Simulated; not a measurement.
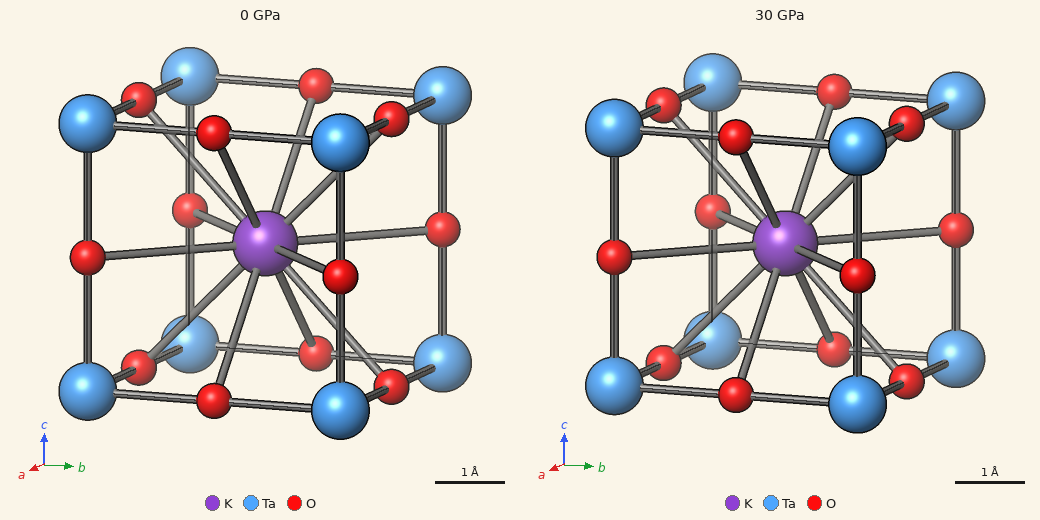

KTaO₃, cubic perovskite, space group Pm-3m (No. 221), relaxed (cell and atoms) under a series of hydrostatic pressures; the conventional cell is drawn at the lowest and the highest, to one scale (sticks follow a distance rule). The start was a measured structure from the Crystallography Open Database.

Alike in all runs: unnamed code; functional PBEsol; potentials built-in PAW; cutoff 420 eV; k mesh 7 × 7 × 7 on the run's cell of 5 atoms; occupations fermi-dirac, width 0.05 eV; no spin polarisation; no spin-orbit coupling.

```tsv
pressure (GPa)	volume (Å³/atom)	a (Å)
0.0	12.660	3.985
2.0	12.538	3.973
5.0	?	?
10.0	12.107	3.926
20.0	11.661	3.878
30.0	11.287	3.836
```

Question: What equation of state do the given rows imply, and what volume does it predict for the missing row?

Answer: The fit gives V0 = 12.66 Å³/atom, B0 = 203 GPa and B0′ = 4.4, which puts the volume at 5.0 GPa at 12.37 Å³/atom. The run gave volume 12.367 Å³/atom; a 3.954 Å.

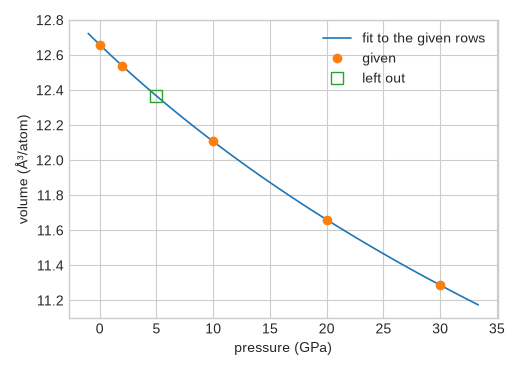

Volume against pressure, with the fit. The structure was kept in its own symmetry, so a change to another phase within this range wouldn't be seen. The gaps aren't listed, since this mesh can miss the band edges.

Caveat: the plane-wave basis is chosen anew once the cell has moved, so the energies of steps on either side of that aren't comparable; the pressure holds a Pulay correction of +0.6 GPa for the finite cutoff; spin-orbit coupling is left out, which matters for Ta, if less for volumes and forces than for levels.

Timing: 6 timed runs behind this (PBEsol cell relaxation; inputs of 5 atoms) took 17 to 36 s of wall time each (median 30 s), on one thread of Intel Xeon at 2.3 GHz. Launch command: `dft run input.yaml --threads 1 --pin off --max-ram 3584MiB --backend cpu --events-out ev --progress --plain --runs-dir out`. The hosts were shared, so the times are rough. The program was a development build.
